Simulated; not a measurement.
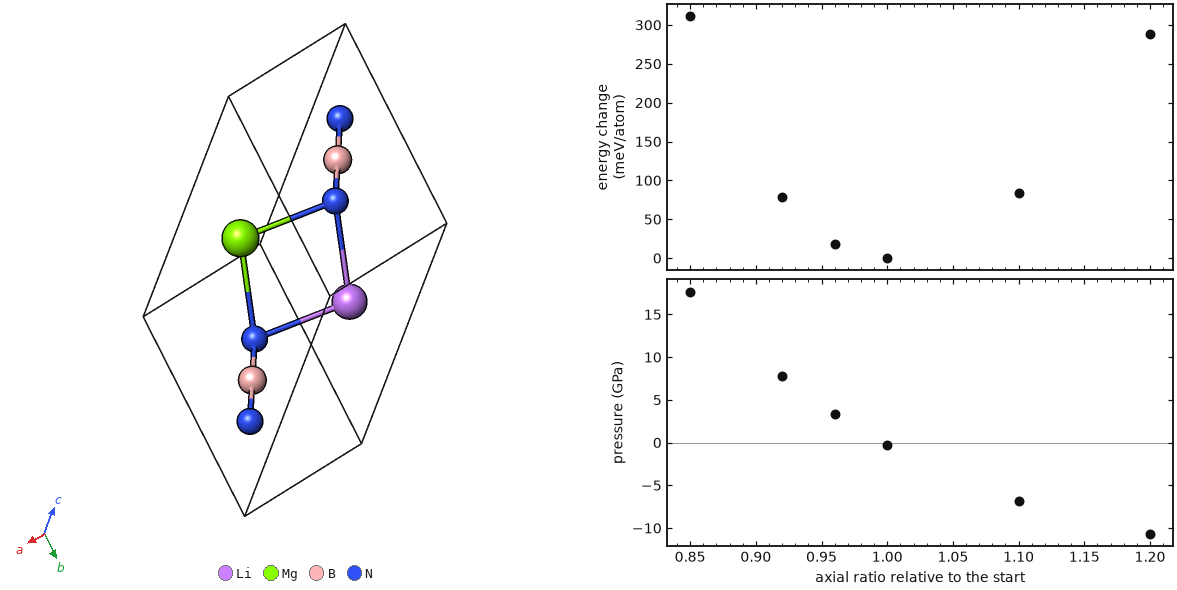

Figure. Energy change and pressure against relative axial ratio for LiMgBN₂, space group I-4m2 (No. 119). The cell is drawn beside the plot.

The energy change is 312 meV/atom at relative axial ratio 0.85 and 288 meV/atom at 1.20; the lowest computed point is at relative axial ratio 1.00 (0 meV/atom), and no other minimum shows among the points. The pressure falls from 17.7 GPa at relative axial ratio 0.85 to −10.7 GPa at 1.20, and changes sign near 1.00.

Method: deformation of a crystal at fixed volume, lengths along the axis scaled against those across it, fractional coordinates fixed, by plane-wave density functional theory with PAW datasets, free energies less that of the undisturbed cell, pressure positive in compression; scalar-relativistic. Level: PBE, no spin polarisation.

- wave cutoff: 420 eV
- k mesh: 10×10×10
- occupations: Gaussian
- smearing width: 0.05 eV
- k shift: (0, 0, 0) (mesh steps)
- start: as given
- path: tetragonal
- axis direction: (0, 0, 1) (Cartesian unit vector)

The given structure:
```xyz
5
Lattice="-1.9097 1.9097 4.4435 1.9097 -1.9097 4.4435 1.9097 1.9097 -4.4435" Properties=species:S:1:pos:R:3 pbc="T T T"
Li    1.9097    0.0000    2.2218
Mg    0.0000    1.9097    2.2218
B     0.0000    0.0000    4.4435
N     0.0000    0.0000    5.7878
N     0.0000    0.0000    3.0992
```

Note: reference crystal is not relaxed; the atomic fractions, and in a volume scan the shape, are frozen while scaling, which makes layered, chain and framework solids too stiff.

Timing: 6 of the runs behind this (PBE single point; inputs of 5 atoms) needed 4.4 to 5 s of wall time each (median 5 s), on one thread (processor not recorded). The program was a development build.
